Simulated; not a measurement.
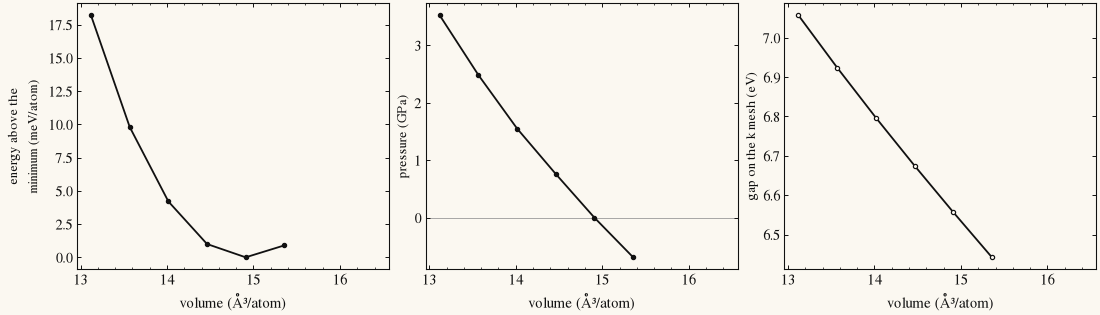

The picture above shows the energy above the minimum, pressure and gap on the k mesh against volume for SiO₂, space group I-42d (No. 122).

Cell as given: a = 5.060 Å, b = 5.060 Å, c = 5.060 Å, α = 121.48°, β = 121.48°, γ = 87.46°; 6 atoms.

Calculation: third-order Birch-Murnaghan fit to density functional energies at scaled volumes of the given relaxed cell, shape and atoms relaxed at each volume (as far as symmetry leaves them free); energies count from the fitted minimum; plane waves with PAW datasets, Γ-centred k mesh. Level: r2SCAN, no spin polarisation.

- wave cutoff: 500 eV
- k mesh: 8×8×8
- occupations: Gaussian
- smearing width: 0.02 eV

The points at volume 15.805 Å³/atom and 16.402 Å³/atom are left out of the plot. What values does the calculation give there?

```csv
volume (Å³/atom),energy above the minimum (meV/atom),pressure (GPa),gap on the k mesh (eV)
15.805,3.6,-1.25,6.332
16.402,9.7,-1.99,6.190
```

Run times: 8 of the runs behind this (inputs of 6 atoms) took 1.7 to 3.2 min of wall time each (median 2.3 min), on one thread of Arm Neoverse V1 or Intel Xeon Platinum 8259CL (Skylake/Cascade Lake). The hosts were shared with other jobs. The program was a development build.
